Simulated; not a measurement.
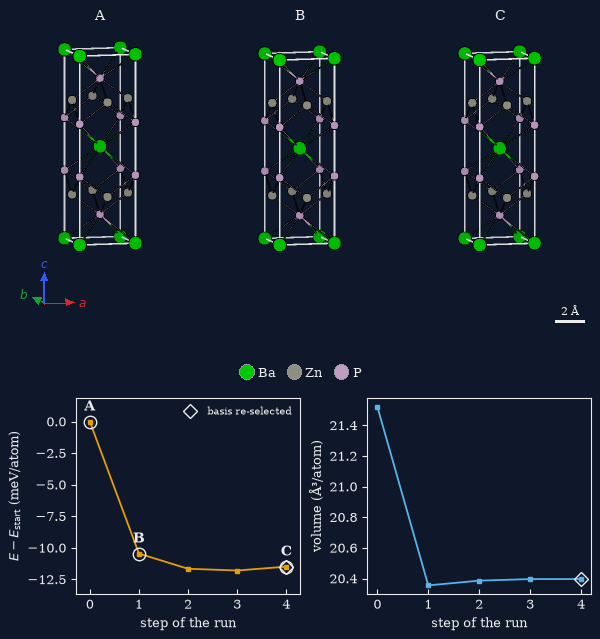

Frames of a relaxation of crystalline BaZn2P2 (built on the measured structure type), marked on the history of the run. A ball-and-stick model of the conventional cell (2 times the calculation's cell), seen slightly off an axis. Lengths and directions refer to the drawn axes.

Level of theory: DFT, PBEsol, plane waves, PAW. (plane-wave cutoff 420 eV; k-point mesh 8 × 8 × 8; occupations fermi dirac; smearing width 0.02 eV; no spin polarisation; cell and atoms relaxed; force threshold 0.005 eV/Å)

Question: Describe the path.

Answer: The largest moves relative to the cell, 0.014 Å, are those of P atoms. Ba and Zn stay in place. The volume changes by −5.2 %, with a = b 4.029 → 3.963 Å (−1.6 %), c 13.256 → 12.984 Å (−2.0 %). Near-neighbour distances that change, for instance: Ba–P 3.397 → 3.330 Å, P–Zn 2.490 → 2.454 Å. The space group stays I4/mmm (No. 139). After 3 accepted moves (4 points after the start) the energy has fallen by 11.5 meV per atom. The largest force component goes from 0.15 to 0.0016 eV/Å. Pressure: −3.22 GPa at the start and −0.02 GPa at the end. At 1 point the geometry stayed and the basis and grid were re-selected for the new cell (energy shift of 0.3 meV per atom at most each time). Energy changes below include the shifts from bases selected anew. From step 0 to 1: P atoms move most (0.04 Å), volume −5.4 %, energy −10.5 meV per atom. From step 1 to 4: P atoms move most (0.03 Å), volume +0.2 %, energy −1.0 meV per atom.

| step | E − E(0), meV/atom | largest force component, eV/Å | pressure, GPa | volume, Å³/atom | note |
| --- | --- | --- | --- | --- | --- |
| 0 | 0.00 | 0.1463 | -3.22 | 21.522 |  |
| 1 | -10.46 | 0.2604 | -0.29 | 20.355 |  |
| 2 | -11.66 | 0.0761 | 0.17 | 20.386 |  |
| 3 | -11.80 | 0.0023 | -0.02 | 20.396 |  |
| 4 | -11.49 | 0.0016 | -0.02 | 20.396 | same geometry, new basis |

Time and hardware: the PBEsol relaxation behind this (5 atoms in its input) took 17 s (wall time) on 2 threads (processor not recorded). Command: `dft run input.yaml --threads 2 --pin off --max-ram 18432MiB --backend cpu --events-out ev --progress --plain --runs-dir out`. The program was a development build.
